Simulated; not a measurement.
System: Lu₂CCl₂.

```
C Cl Lu
1.0
     3.58682    0.00000    0.00000
    -1.79341    3.10628    0.00000
     0.00000    0.00000   27.45779
C Cl Lu
3 6 6
Direct
  0.33333 0.66667 0.16667
  0.00000 0.00000 0.50000
  0.66667 0.33333 0.83333
  0.66667 0.33333 0.05713
  0.33333 0.66667 0.39046
  0.00000 0.00000 0.72379
  0.00000 0.00000 0.27621
  0.66667 0.33333 0.60954
  0.33333 0.66667 0.94287
  0.00000 0.00000 0.11975
  0.66667 0.33333 0.45308
  0.33333 0.66667 0.78641
  0.66667 0.33333 0.21359
  0.33333 0.66667 0.54692
  0.00000 0.00000 0.88025
```

Space group R-3m; a cell that goes back to a database of computed crystals (as listed there, or changed since), not necessarily the ambient phase; started from the Lu2CCl2 prototype, which need not be the ambient phase.

The calculation used DFT PBE, spin-orbit coupling, plane waves, PAW.

What will maps of the valence pseudo-density and electron localisation function show?

Lu–C (2.44 Å): the density is about 0.38 e/Å³ at the midpoint; the ELF peaks at about 0.80 in the valence shell of C, 0.7 Å from its nucleus, and is about 0.20 at the midpoint: no localised pair shows between them.
Lu–Cl (2.69 Å): the density is about 0.29 e/Å³ at the midpoint; the ELF peaks at about 0.85 in the valence shell of Cl, 0.8 Å from its nucleus, and is about 0.20 at the midpoint: no shared electron pair shows on this line.

Does the calculation make it a metal, or give it a gap?

It is gapped, with a Kohn–Sham gap of 0.89 eV at the computed k-points (the band edges may lie off the mesh, which would make the gap smaller).

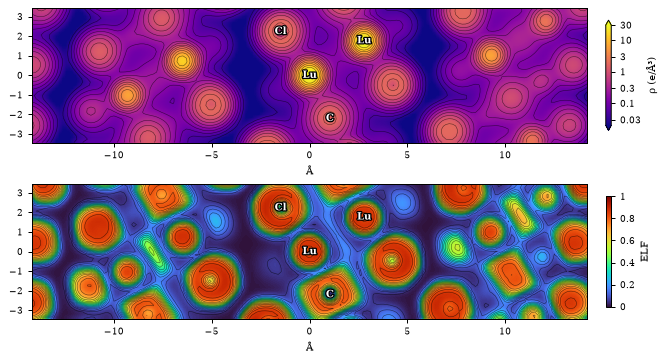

Computed valence pseudo-density and electron localisation function on the (111) plane of the conventional cell, in this order. Atoms just off the plane (C, 0.5 Å away, Cl, 0.3 Å away and Lu, 0.4 Å away) can leave unmarked features too.

The density is the valence pseudo-density of a PAW calculation; it isn't the true density close to the nuclei.

Time and hardware: a run of the PBE single point with spin-orbit coupling behind this (5 atoms in its input) took 50 s on 8 threads of Intel Xeon 6975P-C (Granite Rapids), with a peak memory of 2.6 GiB. The command was `dft run input.yaml --threads 8 --pin off --max-ram 15360MiB --backend cpu --events-out ev --progress --plain --runs-dir out`. The host was shared with other jobs. The program was a development build.
